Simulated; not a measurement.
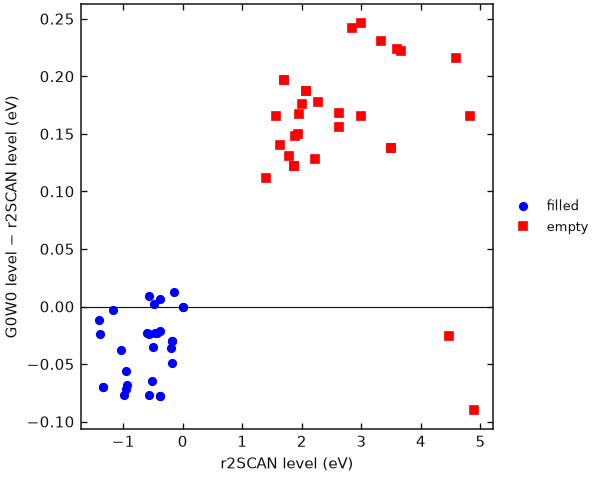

Change of each level from r2SCAN to G0W0 against its r2SCAN energy, both sets counted from their own valence top.

System: PbSe, space group Cmcm (No. 63), 4 atoms in the primitive cell, relaxed with r2SCAN+rVV10; a = 6.37 Å, b = 6.37 Å, c = 4.43 Å, α = 90.00°, β = 90.00°, γ = 140.76°. Starting point: r2SCAN, built-in PAW set, no spin polarisation, no spin-orbit coupling, 4×4×4 k mesh, 500 eV cutoff, fixed occupations. Many-body step: G0W0 with empty bands 184, screening cutoff 80 eV and frequency treatment contour deformation.

### By how much does the gap open?

Over the k points that were corrected, the smallest gap goes from 1.40 eV in r2SCAN (Z to Y) to 1.51 eV in G0W0 (Z to Y), a change of +0.11 eV (+8 %).

### Is the correction a rigid shift of the empty levels?

Counted from the valence top, the lowest empty level moves by +0.12 eV at Z, +0.11 eV at Y and +0.15 eV at S; over the 15 points that were corrected the shifts run from −0.02 to +0.23 eV: a spread of 0.25 eV on a mean of 0.15 eV, so one scissor shift doesn't describe this level. Only two empty levels a point were corrected, so a higher one could drop under them.

### What are the quasiparticle weights at the band edges?

The quasiparticle weight (renormalisation factor) lies between 0.74 and 0.79 for the top filled and first empty levels.

```csv
k point,r2SCAN direct gap (eV),G0W0 direct gap (eV)
Z,1.87,1.99
Y,2.00,2.14
S,2.08,2.26
```

Spin-orbit coupling is left out, which matters for Pb and Se. The k mesh is thin for GW. The PAW data sets were made with another functional. The usual form of PbSe is rocksalt. Bands, cutoffs and mesh are finite, so these values aren't at the basis limit.

Run time: the run behind this (4 atoms in its input) took 3.5 min of wall time on 2 threads of Arm Neoverse V2, with a peak memory of 0.94 GiB. Launch command: `dft run input.yaml --threads 2 --pin off --max-ram 3686MiB --backend cpu --events-out ev --progress --plain --runs-dir out`. The host was shared, and the program was a development build.
